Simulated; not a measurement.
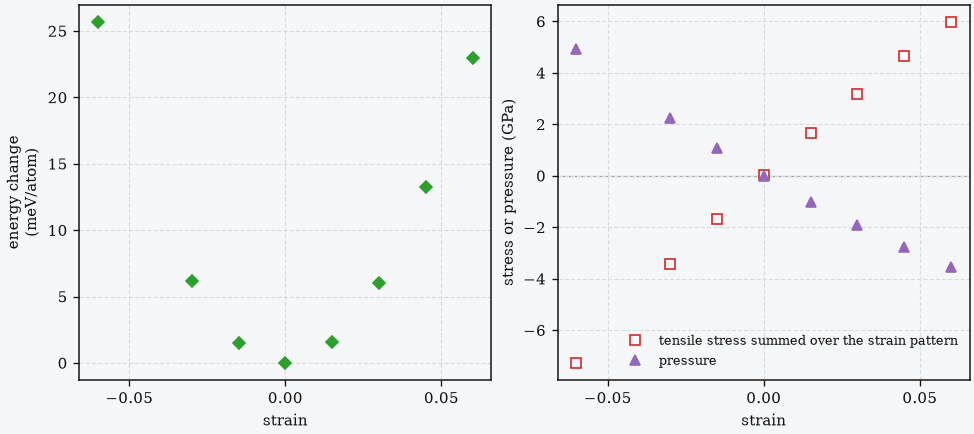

The plot gives the computed energy change, tensile stress summed over the strain pattern and pressure against strain for InP₃, space group R-3m (No. 166).

The given structure:
```
CELL_PARAMETERS angstrom
3.71499 2.14485 3.27938
-3.71499 2.14485 3.27938
0.00000 -4.28970 3.27938
ATOMIC_POSITIONS crystal
In 0.27328 0.27328 0.27328
In 0.72672 0.72672 0.72672
P 0.79471 0.24119 0.79471
P 0.79471 0.79471 0.24119
P 0.24119 0.79471 0.79471
P 0.20529 0.75881 0.20529
P 0.75881 0.20529 0.20529
P 0.20529 0.20529 0.75881
```

Calculation: homogeneous strain of a crystal along one Voigt pattern with engineering shear, fractional coordinates fixed, by plane-wave density functional theory with PAW datasets, free energies less that of the undisturbed cell, pressure positive in compression; scalar-relativistic. Level: PBEsol, no spin polarisation.

wave cutoff 420 eV; k mesh 6×6×6; occupations Gaussian; smearing width 0.15 eV; k shift (0, 0, 0) (mesh steps); start relaxed; strain pattern (0, 0, 1, 0, 0, 0) (xx yy zz yz xz xy with engineering shear).

The points at strain −0.0450 and 0.0525 are left out of the plot. What values does the calculation give there?

```tsv
strain	energy change (meV/atom)	tensile stress summed over the strain pattern (GPa)	pressure (GPa)
-0.0450	14.19	-5.3	3.532
0.0525	17.79	5.3	-3.165
```

Run times: 10 of the runs behind this (PBEsol single point; inputs of 8 atoms) took 4.8 to 7 s of wall time each (median 5.3 s), on 2 threads of Arm Neoverse V2. Launch command: `dft run input.yaml --threads 2 --pin off --max-ram 5120MiB --backend cpu --events-out ev --progress --plain --runs-dir out`. The hosts were shared with other jobs. The program was a development build.
